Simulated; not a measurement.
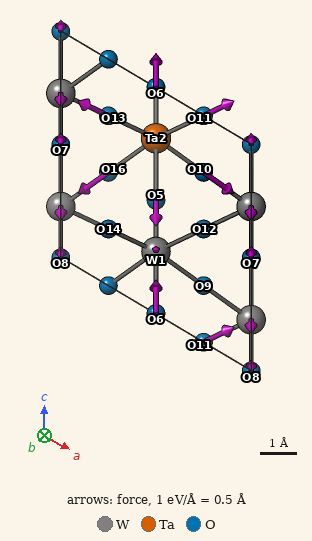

Starting geometry of solid TaW3O12 (set up in I4mm) with the computed forces as purple arrows. A ball-and-stick model of the cell of the calculation, seen along the b axis.

Case: 1 of 4 W sites taken by Ta, cell and atoms relaxed.

Computed with an electronic-structure code, DFT PBE, scalar-relativistic, plane waves, PAW. Settings: plane-wave cutoff 420 eV; k-point mesh 8 × 8 × 8; occupations gaussian; smearing width 0.1 eV; no spin polarisation; cell and atoms relaxed; force threshold 0.015 eV/Å; at most 60 steps.

> Is this structure relaxed? If not, where do the atoms go?

It isn't relaxed: the largest force vector, on O atoms, is 2.50 eV/Å. The final displacements follow the starting forces only in part (cosine between the two patterns 0.80). After 5 accepted moves (6 points after the start) the energy has fallen by 26.0 meV per atom. Largest force component: 2.4 eV/Å at the start, 0.011 eV/Å at the end. Pressure: −0.93 GPa at the start and 0.00 GPa at the end. The SCF was repeated once at an unchanged geometry on a basis and grid sized afresh for the cell, which shifted the energy by 0.2 meV per atom at most. An O atom moves most relative to the cell: 0.086 Å along [0 1 1]. By element the largest moves are O 0.086 Å, W 0.050 Å, Ta 0.050 Å. Cell: a = b = c 6.723 → 6.712 Å (−0.2 %), α 107.0° → 107.4°, β 110.7° → 110.5°, γ 110.7° → 110.5°. Volume −0.5 %. Among the contacts that change: O–W 2.190 → 2.084 Å, O–Ta 2.190 → 2.252 Å, O–Ta 1.922 → 1.974 Å, O–W 1.808 → 1.765 Å. Bond angles that change, for instance: O–W–O 167.7° → 164.0°, O–W–O 167.7° → 164.9°, O–Ta–O 167.7° → 165.7°. The space group stays I4mm (No. 107).

Limits of the set-up: an odd number of electrons was run without spin polarisation, which fails if the electron would localise.

Timing: the PBE cell relaxation behind this (16 atoms in its input) took 18 min on 2 threads of AMD EPYC (Zen 3), with a peak memory of 1.1 GiB. The command was `dft run input.yaml --threads 2 --pin off --max-ram 5120MiB --backend cpu --events-out ev --progress --plain --runs-dir out`. The host was shared with other jobs. The program was a development build.
